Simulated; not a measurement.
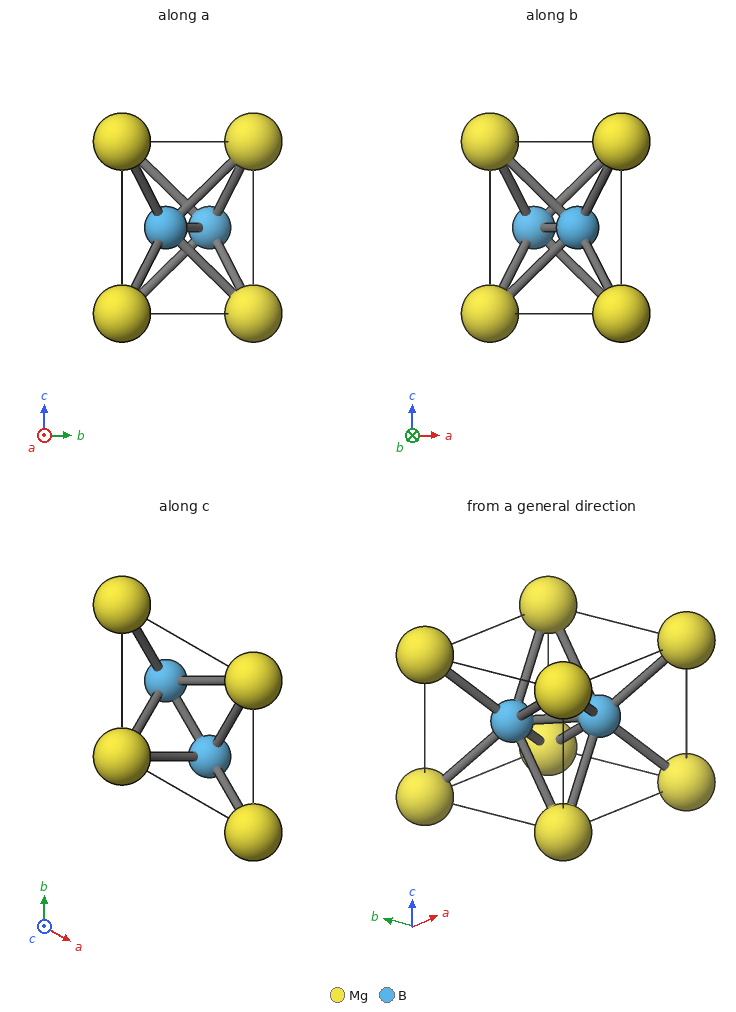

Ball-and-stick representation of a periodic structure, projected along the a axis, along the b axis, along the c axis and from a general direction. The parallelepiped is the conventional unit cell.

### Work out the formula from the picture.

MgB2. The cell holds 1 Mg, 2 B, counting shared atoms by their share.

### Which of the Bravais lattices applies?

Primitive hexagonal.

### Which space group does it belong to?

P6/mmm (No. 191), with Mg on 1a and B on 2d.

### Name the structure type.

AlB₂ type.

The starting point was a structure based on an entry of the Crystallography Open Database. It was relaxed at fixed volume with DFT PBEsol, scalar-relativistic, plane waves, PAW.

At this level of theory the cell isn't at rest (compressed, at 5 GPa), so its distances can differ from those at equilibrium, the more so the softer the solid.

A run of the PBEsol fixed-volume relaxation behind this (3 atoms in its input) took 38 s (wall time) on one thread of Intel Xeon at 2.5 GHz (Skylake/Cascade Lake), with a peak memory of 0.4 GiB. The host was shared with other jobs. The program was a development build.
